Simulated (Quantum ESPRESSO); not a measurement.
**Mn₃Si: projected density-of-states run (part 3 of 3)**

The same run, continued: Mn₃Si (Fm-3m, 4 atoms in the cell); Kohn-Sham DFT of a periodic cell, PBEsol, DFT+U, GBRV 1.5 PBEsol, spin-polarised (Quantum ESPRESSO 7.5); cutoff 612.26 eV, 7×7×7 k-mesh, fermi-dirac of 0.05 eV, collinear spins. The structure derives from an entry of the Crystallography Open Database.

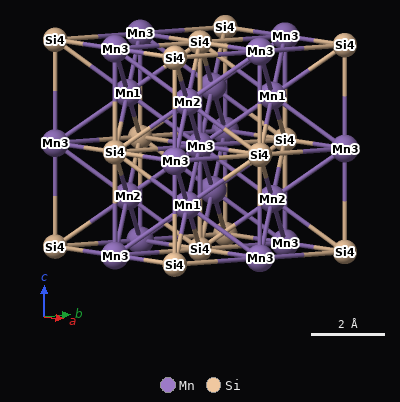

Figure 1. The input geometry (ball-and-stick view of the cell 4 times as large as that of the calculation, set on its symmetry axes, seen at an oblique angle; atoms are numbered from 1 in the order of the input). An atom can appear more than once, as a periodic image.

### What the program printed, continued
```
   -63.5470 -62.6209 -62.6199 -32.4933 -32.4844 -32.4558 -31.5886 -31.5420
   -31.5307 -31.4971 -31.4851 -31.4836   7.7617   9.8930  10.0562  10.9099
    10.9989  11.2015  11.5134  12.1255  12.5084  12.8085  12.9158  13.2790
    13.4192  13.7046  13.7272  14.3519  15.0765  15.6388  15.9186  21.5619
    22.7490  24.8926  27.0355  27.5807  29.0661

          k = 0.0000-0.4041 0.6061 (  1609 PWs)   bands (ev):

   -63.5464 -62.6207 -62.6195 -32.4931 -32.4754 -32.4652 -31.5882 -31.5423
   -31.5184 -31.5108 -31.4864 -31.4814   7.8650   9.9806  10.1030  10.7665
    11.0041  11.3981  11.7738  12.2048  12.2770  12.4859  13.0118  13.0904
    13.1928  13.8769  13.9202  14.3252  14.4655  15.6222  16.1394  22.0429
    24.1828  24.5143  25.1278  28.0053  28.0868

 ------ SPIN DOWN ----------

          k = 0.0000 0.0000 0.0000 (  1639 PWs)   bands (ev):

   -58.8936 -58.4179 -58.4014 -27.9466 -27.9466 -27.9466 -27.4923 -27.4923
   -27.4923 -27.3483 -27.3483 -27.3483   6.2853  15.4011  15.4011  15.4011
    16.4580  16.4580  18.4242  18.4242  18.4242  21.1092  21.9601  21.9601
    21.9601  21.9941  21.9941  22.1975  22.1975  23.7800  23.7800  23.7800
    25.7403  25.7403  25.7403  28.2048  28.2048

          k = 0.1010 0.1010-0.1010 (  1594 PWs)   bands (ev):

   -58.8906 -58.4184 -58.4021 -27.9523 -27.9523 -27.9504 -27.4840 -27.4840
   -27.4737 -27.3666 -27.3512 -27.3512   6.5583  14.5899  15.2374  15.2374
    16.7225  16.7225  18.2654  18.4364  18.4364  21.5686  21.5686  21.6754
    21.8276  22.1072  22.1072  22.2433  22.2433  23.8747  23.8747  23.9014
    24.9469  25.5636  25.5636  28.0332  28.0332

          k = 0.2020 0.2020-0.2020 (  1615 PWs)   bands (ev):

   -58.8842 -58.4186 -58.4044 -27.9647 -27.9647 -27.9551 -27.4650 -27.4650
   -27.4356 -27.4091 -27.3591 -27.3591   7.3250  12.9176  14.9946  14.9946
    17.2238  17.2238  18.1299  18.5341  18.5341  20.7965  21.0056  21.0056
    21.9435  21.9435  22.2446  22.2446  22.3808  24.0511  24.1533  24.1533
    25.2634  25.2634  25.5454  28.2535  28.2535

          k = 0.3030 0.3030-0.3030 (  1616 PWs)   bands (ev):

   -58.8794 -58.4174 -58.4078 -27.9742 -27.9742 -27.9545 -27.4482 -27.4482
   -27.4455 -27.4063 -27.3675 -27.3675   8.3117  11.3615  14.8545  14.8545
    17.5958  17.5958  18.4728  18.7516  18.7516  19.4473  20.4700  20.4700
    21.7110  21.7110  22.2349  22.2349  22.5883  24.0979  24.3296  24.3296
    25.1366  25.1366  27.1873  28.9656  28.9656

          k = 0.2020-0.0000 0.0000 (  1607 PWs)   bands (ev):

   -58.8896 -58.4186 -58.4020 -27.9601 -27.9601 -27.9403 -27.4795 -27.4795
   -27.4703 -27.3795 -27.3493 -27.3493   6.6479  14.4238  15.2725  15.2725
    16.6661  16.6848  17.7626  18.6551  18.6551  21.5965  21.5965  21.6183
    21.8782  21.9472  21.9815  22.3918  22.4475  23.1879  24.2488  24.2488
    25.0585  25.0585  25.6367  27.2261  29.5488

          k = 0.3030 0.1010-0.1010 (  1613 PWs)   bands (ev):

   -58.8841 -58.4191 -58.4035 -27.9737 -27.9714 -27.9408 -27.4625 -27.4621
   -27.4396 -27.4176 -27.3553 -27.3541   7.2472  13.3864  14.7987  15.0905
    16.8679  17.0659  17.5760  18.7768  18.8525  20.9566  21.0792  21.4633
    21.8564  21.9115  22.0051  22.3222  22.6457  23.3614  24.0260  24.0558
    25.4028  25.4762  25.8842  27.2916  29.1967

          k = 0.4041 0.2020-0.2020 (  1605 PWs)   bands (ev):

   -58.8788 -58.4179 -58.4071 -27.9826 -27.9757 -27.9491 -27.4572 -27.4438
   -27.4414 -27.4083 -27.3647 -27.3638   8.1857  11.9510  14.3377  14.9088
    16.9560  17.5258  18.1982  18.9719  19.0190  20.1055  20.4289  20.6401
    21.7407  21.9088  21.9698  22.1260  22.6953  23.3489  23.8224  24.5477
    25.8406  25.8525  26.8842  28.0941  29.2218

          k =-0.2020-0.4041 0.4041 (  1596 PWs)   bands (ev):

   -58.8773 -58.4161 -58.4097 -27.9809 -27.9744 -27.9577 -27.4686 -27.4368
   -27.4351 -27.3991 -27.3729 -27.3640   8.6594  11.3228  14.1781  14.8261
    17.0207  17.7939  18.7882  18.7942  19.3090  19.6329  20.0034  20.2970
    21.5820  21.8229  22.1375  22.1388  22.7443  23.5745  23.5935  24.4919
    25.7466  26.0240  28.0309  28.6927  28.8775

          k =-0.1010-0.3030 0.3030 (  1605 PWs)   bands (ev):

   -58.8805 -58.4179 -58.4065 -27.9716 -27.9696 -27.9597 -27.4508 -27.4480
   -27.4420 -27.4180 -27.3687 -27.3553   7.8574  12.4418  14.3223  14.8669
    16.9636  17.7245  18.2798  18.5270  19.0697  20.1101  20.7312  20.8224
    21.6122  22.0257  22.1231  22.3992  22.6646  23.3188  23.7110  24.3968
    25.4884  26.2213  26.2357  27.6892  29.2283

          k =-0.0000-0.2020 0.2020 (  1600 PWs)   bands (ev):

   -58.8864 -58.4187 -58.4032 -27.9655 -27.9567 -27.9531 -27.4721 -27.4687
   -27.4514 -27.3972 -27.3588 -27.3497   6.9957  13.7983  14.8626  15.0274
    16.7790  17.1919  18.1815  18.2441  18.7899  20.9574  21.2210  21.6731
    21.8464  21.9294  22.2033  22.5649  22.5749  23.3358  23.9370  23.9424
    25.0251  25.1485  26.3545  27.0229  29.4348

          k = 0.4041-0.0000 0.0000 (  1612 PWs)   bands (ev):

   -58.8802 -58.4204 -58.4028 -27.9891 -27.9891 -27.9242 -27.4526 -27.4472
   -27.4472 -27.4216 -27.3561 -27.3561   7.6498  13.0126  15.0492  15.0492
    16.3115  16.5766  17.3172  19.1048  19.1048  21.0971  21.0971  21.2414
    21.6593  21.6697  21.9533  22.1901  22.5686  23.4437  23.4437  24.4323
    25.4392  26.3619  26.3619  27.4615  29.5901

          k = 0.5051 0.1010-0.1010 (  1621 PWs)   bands (ev):

   -58.8757 -58.4200 -58.4045 -27.9992 -27.9968 -27.9239 -27.4885 -27.4279
   -27.4257 -27.3984 -27.3665 -27.3645   8.4094  12.3172  14.0918  14.9346
    16.1013  17.0135  17.7399  19.3043  19.3283  20.3697  20.6261  21.3500
    21.4172  21.8199  21.8974  22.0919  22.3609  23.1036  23.1398  25.0074
    25.7627  26.9378  27.1782  28.7119  29.3917

          k =-0.1010-0.5051 0.5051 (  1613 PWs)   bands (ev):

   -58.8742 -58.4166 -58.4094 -27.9970 -27.9904 -27.9395 -27.5026 -27.4150
   -27.4133 -27.3888 -27.3809 -27.3672   9.0226  11.9043  13.0675  14.8397
    16.1723  18.0230  18.1067  19.1866  19.6568  19.9566  20.1398  20.7189
    21.4717  21.6667  21.9908  22.1183  22.3164  22.9603  23.2683  25.0176
    26.9408  26.9773  27.2344  29.0540  29.1437

          k = 0.0000-0.4041 0.4041 (  1610 PWs)   bands (ev):

   -58.8762 -58.4149 -58.4109 -27.9842 -27.9754 -27.9602 -27.4829 -27.4272
   -27.4251 -27.3985 -27.3795 -27.3585   8.6444  12.2339  13.0657  14.8104
    16.5612  18.0917  18.4899  19.1240  19.3068  19.6777  20.3102  20.7630
    21.1485  22.0742  22.1443  22.3130  22.4293  22.8059  23.3917  24.8376
    26.5601  26.9512  26.9688  28.0557  28.7280

          k = 0.6061-0.0000 0.0000 (  1608 PWs)   bands (ev):

   -58.8724 -58.4219 -58.4025 -28.0110 -28.0110 -27.9071 -27.5159 -27.4088
   -27.4088 -27.3830 -27.3752 -27.3752   8.8941  11.8402  14.9156  14.9156
    15.4616  15.8197  18.1130  19.4255  19.4255  20.3653  20.8037  20.8037
    21.6677  21.8081  21.9308  22.1023  22.5241  22.7892  22.7892  25.1663
    25.2650  28.7143  28.7143  28.9927  29.2616

          k =-0.0000-0.6061 0.6061 (  1614 PWs)   bands (ev):

   -58.8719 -58.4205 -58.4046 -28.0100 -28.0080 -27.9143 -27.5223 -27.3979
   -27.3929 -27.3918 -27.3828 -27.3775   9.2048  11.7647  13.6421  14.8762
    15.6202  16.8107  18.2350  19.5554  19.5929  19.7816  20.5823  21.1119
    21.6506  21.7682  21.9052  21.9706  22.1181  22.7288  23.0898  25.1798
    25.6888  28.4139  28.6514  29.5716  29.7863

          k = 0.4041 0.2020 0.0000 (  1612 PWs)   bands (ev):

   -58.8792 -58.4188 -58.4055 -27.9870 -27.9793 -27.9410 -27.4578 -27.4433
   -27.4412 -27.4147 -27.3661 -27.3553   7.9387  12.7263  14.1537  14.7282
    16.8406  17.4804  17.5910  18.9836  19.2174  20.2458  20.8143  21.3583
    21.3861  21.9599  22.0046  22.3566  22.5890  22.9273  23.4773  24.7349
    25.9380  25.9472  26.8282  27.3852  29.6207

          k =-0.2020-0.4041 0.6061 (  1603 PWs)   bands (ev):

   -58.8756 -58.4160 -58.4098 -27.9975 -27.9710 -27.9534 -27.4891 -27.4240
   -27.4225 -27.3950 -27.3766 -27.3631   8.7659  11.9163  13.4947  14.5157
    16.7656  17.7340  18.2790  19.1963  19.5024  19.8037  20.2857  20.6451
    21.4540  21.8573  21.9693  22.1718  22.5133  22.7988  23.4656  25.0411
    26.1638  26.8113  27.4009  28.5503  29.1751

          k =-0.1010-0.5051 0.7071 (  1617 PWs)   bands (ev):

   -58.8732 -58.4189 -58.4066 -28.0117 -27.9914 -27.9270 -27.5123 -27.4089
   -27.4062 -27.3857 -27.3802 -27.3725   9.0239  12.0431  13.6768  14.0325
    16.5660  17.0513  18.0561  19.5007  19.5474  19.8405  20.5022  21.3057
    21.4574  21.7380  22.0280  22.0389  22.0639  22.4222  23.4064  25.3438
    25.9029  27.1902  28.4562  28.8309  30.1025

          k = 0.0000-0.4041 0.6061 (  1609 PWs)   bands (ev):

   -58.8733 -58.4148 -58.4115 -28.0113 -27.9721 -27.9481 -27.5129 -27.4057
   -27.4003 -27.3882 -27.3848 -27.3727   9.2056  12.4418  12.5649  14.0473
    16.6966  17.9252  17.9921  19.2487  19.6491  20.0263  20.1371  21.1100
    21.4368  21.6950  21.8442  22.0835  22.2165  22.2886  23.5648  25.3587
    26.7802  27.1293  27.2887  29.2525  29.4106

     the Fermi energy is    18.2786 ev

!    total energy              =    -641.97922950 Ry
     estimated scf accuracy    <          7.8E-10 Ry
     smearing contrib. (-TS)   =      -0.00140774 Ry
     internal energy E=F+TS    =    -641.97782177 Ry

     The total energy is F=E-TS. E is the sum of the following terms:
     one-electron contribution =    -303.65617898 Ry
     hartree contribution      =     180.55418548 Ry
     xc contribution           =     -84.43458104 Ry
     ewald contribution        =    -434.98463318 Ry
     Hubbard energy            =       0.54338595 Ry

     total magnetization       =    11.50 Bohr mag/cell
     absolute magnetization    =    12.12 Bohr mag/cell

     convergence has been achieved in  15 iterations

     negative rho (up, down):  0.000E+00 4.643E-04

     Forces acting on atoms (cartesian axes, Ry/au):

     atom    1 type  1   force =    -0.00000000    0.00000000   -0.00000000
     atom    2 type  1   force =     0.00000000   -0.00000000    0.00000000
     atom    3 type  1   force =     0.00000000    0.00000000    0.00000000
     atom    4 type  2   force =     0.00000000   -0.00000000   -0.00000000

     Total force =     0.000000     Total SCF correction =     0.000000

     Computing stress (Cartesian axis) and pressure

     negative rho (up, down):  0.000E+00 4.643E-04
          total   stress  (Ry/bohr**3)                   (kbar)     P=      498.42
   0.00338817   0.00000000   0.00000000          498.42        0.00        0.00
   0.00000000   0.00338817   0.00000000            0.00      498.42        0.00
   0.00000000   0.00000000   0.00338817            0.00        0.00      498.42

=------------------------------------------------------------------------------=
   JOB DONE.
=------------------------------------------------------------------------------=
```

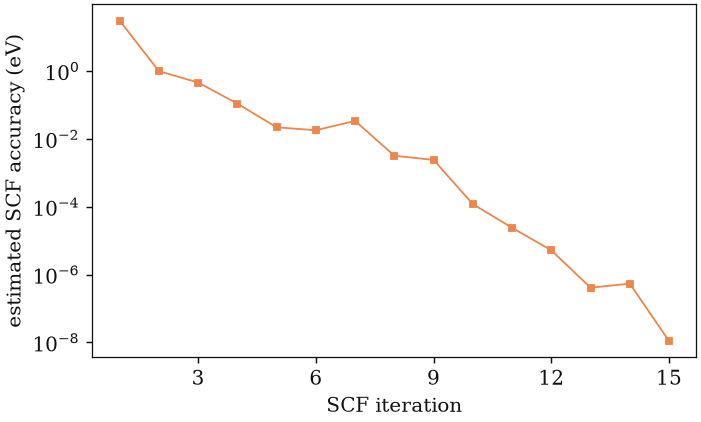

Figure 2. Convergence of the self-consistent field: estimated SCF accuracy against the iteration. The field takes 15 iterations in all.

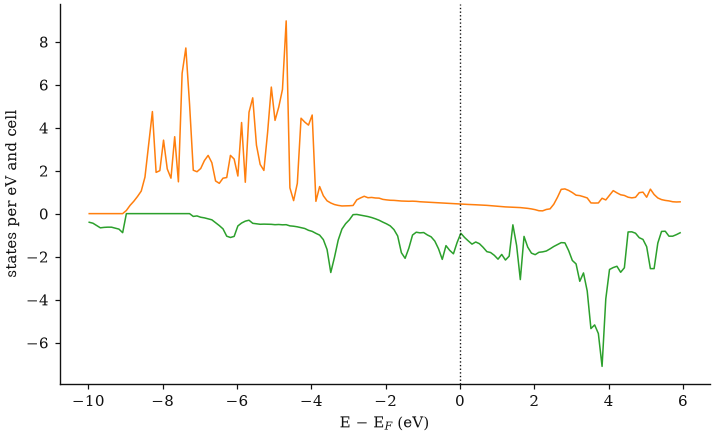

Figure 3. Density of states from the levels on the mesh of the run, whose fine structure reflects that mesh, with energies from the Fermi level of the run (spin down drawn downwards). At the top of the window the curve may fall because the computed bands end.

The run was set up as follows.

### Input
```
&CONTROL
  calculation = 'scf'
  prefix = 'pwscf'
  outdir = './tmp'
  pseudo_dir = './pseudo'
  tprnfor = .true.
  tstress = .true.
  disk_io = 'low'
/
&SYSTEM
  ibrav = 0
  nat = 4
  ntyp = 2
  ecutwfc = 45
  ecutrho = 360
  nbnd = 37
  occupations = 'smearing'
  smearing = 'fd'
  degauss = 0.00367493
  nspin = 2
  starting_magnetization(1) = 0.2667
  starting_magnetization(2) = 0
/
&ELECTRONS
  conv_thr = 8d-10
  electron_maxstep = 120
  mixing_beta = 0.3
/
ATOMIC_SPECIES
Mn    54.9380 mn_pbesol_v1.5.uspp.F.UPF
Si    28.0850 si_pbesol_v1.uspp.F.UPF
CELL_PARAMETERS angstrom
   0.0000000000    2.8610000000    2.8610000000
   2.8610000000    0.0000000000    2.8610000000
   2.8610000000    2.8610000000    0.0000000000
ATOMIC_POSITIONS crystal
Mn     0.7500000000    0.7500000000    0.7500000000
Mn     0.2500000000    0.2500000000    0.2500000000
Mn     0.5000000000    0.5000000000    0.5000000000
Si     0.0000000000    0.0000000000    0.0000000000
K_POINTS automatic
7 7 7 0 0 0
HUBBARD {ortho-atomic}
U Mn-3d 6.0
```

### File nscf.in
```
&CONTROL
  calculation = 'nscf'
  prefix = 'pwscf'
  outdir = './tmp'
  pseudo_dir = './pseudo'
  disk_io = 'low'
/
&SYSTEM
  ibrav = 0
  nat = 4
  ntyp = 2
  ecutwfc = 45
  ecutrho = 360
  nbnd = 37
  occupations = 'tetrahedra_opt'
  nspin = 2
  starting_magnetization(1) = 0.2667
  starting_magnetization(2) = 0
/
&ELECTRONS
  conv_thr = 1d-08
  electron_maxstep = 120
  mixing_beta = 0.3
  startingwfc = 'random'
/
ATOMIC_SPECIES
Mn    54.9380 mn_pbesol_v1.5.uspp.F.UPF
Si    28.0850 si_pbesol_v1.uspp.F.UPF
CELL_PARAMETERS angstrom
   0.0000000000    2.8610000000    2.8610000000
   2.8610000000    0.0000000000    2.8610000000
   2.8610000000    2.8610000000    0.0000000000
ATOMIC_POSITIONS crystal
Mn     0.7500000000    0.7500000000    0.7500000000
Mn     0.2500000000    0.2500000000    0.2500000000
Mn     0.5000000000    0.5000000000    0.5000000000
Si     0.0000000000    0.0000000000    0.0000000000
K_POINTS automatic
11 11 11 0 0 0
HUBBARD {ortho-atomic}
U Mn-3d 6.0
```

### File projwfc.in
```
&PROJWFC
  prefix = 'pwscf'
  outdir = './tmp'
  filpdos = 'p'
  Emin = 3
  Emax = 28
  DeltaE = 0.05
/
```

Command:
```bash
OMP_NUM_THREADS=1 mpirun -n 2 pw.x -nk 2 -in pw.in > pw.out
OMP_NUM_THREADS=1 mpirun -n 2 pw.x -nk 2 -in nscf.in > nscf.out
OMP_NUM_THREADS=1 mpirun -n 1 projwfc.x -in projwfc.in > projwfc.out
```

### Results in brief

```csv
quantity,value
outcome,converged
space group (tolerance 0.01 Å),Fm-3m (225)
electrons treated,49
free energy,−8734.5724 eV
Fermi energy,18.279 eV
gap on the k-point mesh,none (metallic)
net moment of the cell,11.50 μB
integrated absolute moment,12.12 μB
pressure,49.84 GPa
largest force (length of the vector),under 0.001 eV/Å
hardware,"2 threads of Arm Neoverse V2, 24 GiB of memory available, shared host"
wall time,1.9 min (CPU time 3.8 min)
peak memory,0.3 GiB
```

Notes on the run: negative rho. The cell is under a pressure of 50 GPa at this level, so it is not at its volume of zero pressure.
